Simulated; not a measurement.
## A point defect in SnO2: an electron-density study

Supercell: a = 7.56 Å, b = 7.56 Å, c = 11.56 Å, α = 73.48°, β = 73.48°, γ = 80.18°.

The calculation used an electronic-structure code, DFT PBE, scalar-relativistic, plane waves, PAW.

Core electrons are frozen (PAW), so the maps are meaningful between the atoms, not at the nuclei.

### 1. The defect

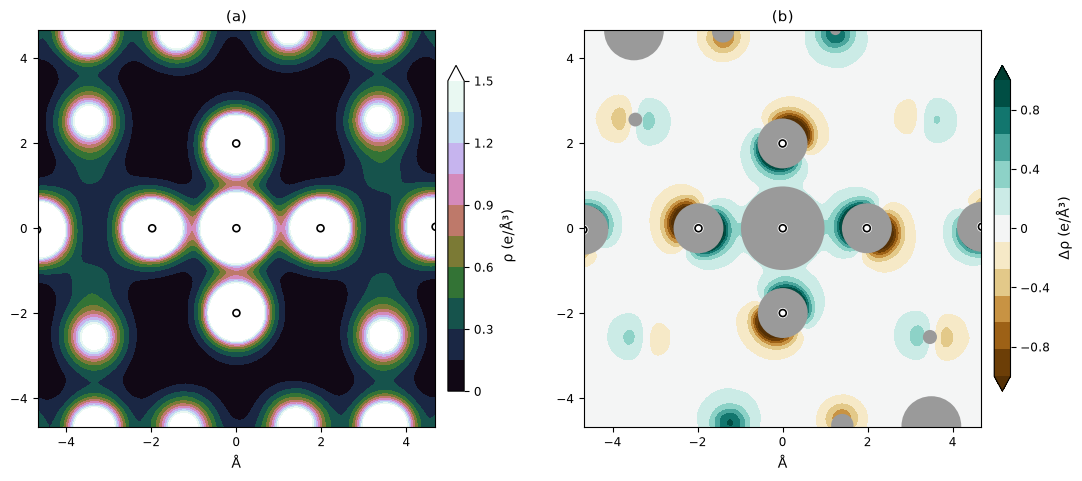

A point defect in SnO2, in a 48-site supercell (relaxed): (a) valence pseudo-density and (b) its difference from the perfect crystal, on a plane through the defect site (centre) and two of its neighbours; periodic copies of the defect may show near the edges. Circles mark nuclei; grey discs cover the cores in (b).

Host space group Pnnm; k mesh 2×2×1, Gaussian smearing of 0.05 eV; spin-polarised. The host cell comes from a database of computed structures, not from a measurement. Periodic copies of the defect are only 7.6 Å apart, so its states may overlap. The defect started at one place with small seeded moments; other sites and spin states weren't tried.

**Which defect is it: a tin vacancy, W on a tin site or interstitial H?**

W on a tin site: the site holds an atom whose density differs from that of its host twins. Counted by group (filled d shells left out), the cell holds 2 valence electrons more than the perfect one.

### 2. Spin

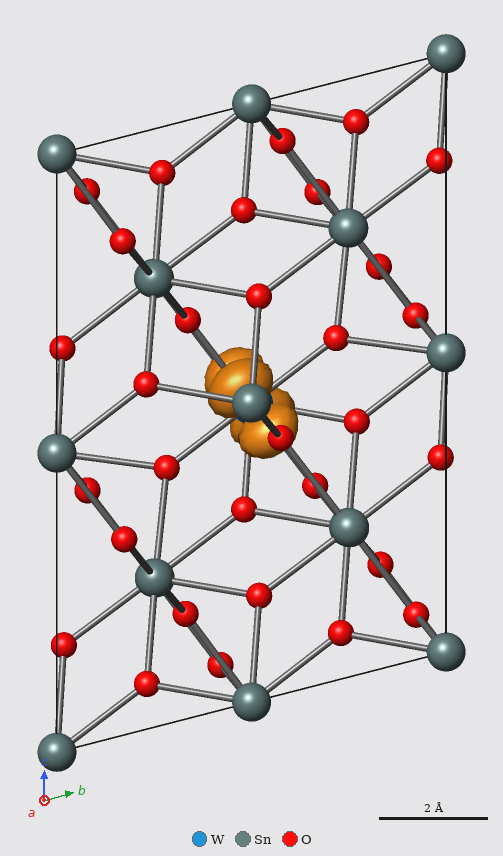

W on a tin site in SnO2 (48-site supercell, relaxed). Spin density (up less down): orange surfaces at +0.05, none at −0.05 e/Å³, in the supercell (defect at the centre) seen along the a axis.

**How large is the moment, and where does it sit?**

The supercell carries 0.5 μB, not a whole number, so levels are partly filled under the smearing.
- The unpaired spin is localised: about 95 % of it stands above the even share that like atoms far from the site hold, and about 80 % lies on the seven atoms within 2.0 Å of the site, out of 48. The largest shares are on the W atom at the site (60 %).
- Shares are sums over atomic cells sized by the Bader volumes, so neighbours' cells catch the tails of the central atom's orbitals, and their own moments can be near zero or opposite.
- The cell has no gap at its Fermi level, so the moment rests on partly filled levels; PBE's spreading of carriers and the small cell can cause this, and an isolated defect may keep a whole moment.

### 3. States near the Fermi level

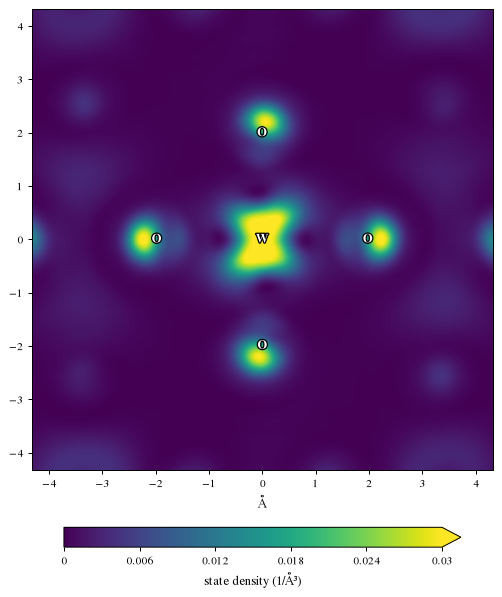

W on a tin site in SnO2 (48-site supercell, relaxed). Density of the Kohn–Sham states between −0.25 and +0.25 eV from the Fermi level, scaled to one electron: a map on a plane through the defect site (centre) and two of its neighbours; periodic copies of the defect may show near the edges.

**Is this a localised defect state, and where does it sit?**

The summed density of these states is spread over much of the cell: about 35 % lies on the seven atoms within 2.0 Å of the site, out of 48. The largest shares are on the W atom at the site (20 %).
- Shares are sums over atomic cells sized by the Bader volumes.
- The cell has no gap at its Fermi level, and in so small a cell a shallow state also piles up near the site, so this doesn't show a bound level.
- Projected on a minimal set of atomic orbitals, a measure other than the cells, its character is Sn 5s (30 %), W 5d (25 %) and O 2p (25 %).
- The window holds 2.5 one-electron states a cell.
- The perfect supercell's gap on this k mesh is 0.8 eV (semilocal functionals narrow gaps, and a coarse mesh can miss the band edges).

### 4. Changing the charge

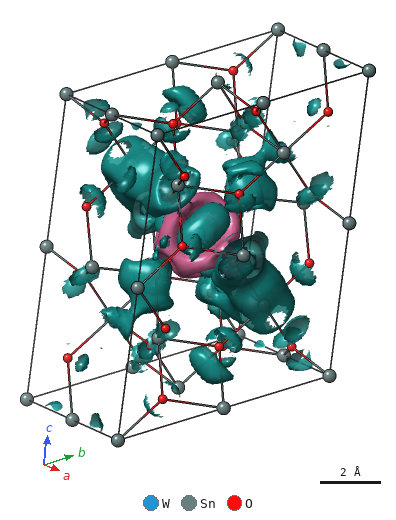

*W on a tin site in SnO2 (48-site supercell, charge +1 at the neutral defect's positions). Change of density from the neutral defect, for each electron removed, positive where density is lost: teal surfaces at +0.004 and pink ones at −0.004 1/Å³, in the supercell (defect at the centre) seen slightly off an axis (the regions close to the nuclei are left out). Cores are masked to 1.0 Å (W), 0.9 Å (Sn) and 0.6 Å (O).*

Host space group Pnnm; k mesh 2×2×1, Gaussian smearing of 0.05 eV; spin-polarised; the charge is compensated by a uniform background, with no correction for the cell's size. The host cell comes from a database of computed structures, not from a measurement. Periodic copies of the defect are only 7.6 Å apart, so its states may overlap. The defect started at one place with small seeded moments; other sites and spin states weren't tried.

**Does the defect hold the charge?**

The map is the change of the whole density, so it holds the host's screening as well as the carrier: about 30 % of it stands above the even share that like atoms far from the site hold, and about 30 % lies on the seven atoms within 2.0 Å of the site, out of 48. The largest shares are on the W atom at the site (10 %).
Shares are sums over atomic cells sized by the Bader volumes.
The moment goes from 0.5 to 0.5 μB; a value that isn't whole means levels partly filled, by the smearing or over the k-points.
The charged cell has no gap at its Fermi level and the moment changes by less than the charge: the charge is exchanged largely with partly filled bands or levels, so in this small cell it isn't a clean charge state of the defect, whatever the isolated defect does.
The neutral cell has no gap at its Fermi level: its highest electrons sit in a partly filled band, so moments needn't be whole; PBE's narrow gaps, its spreading of carriers and the small cell can add to this.

Run times: 5 timed runs behind this (inputs of 48 atoms) took 7.1 s to 3.6 min of wall time each (median 2.4 min), on 4 threads of Arm Neoverse V2. Launch command: `dft run input.yaml --threads 4 --pin off --max-ram 10240MiB --backend cpu --events-out ev --progress --plain --runs-dir out`. The machines were shared, and the program was a development build.
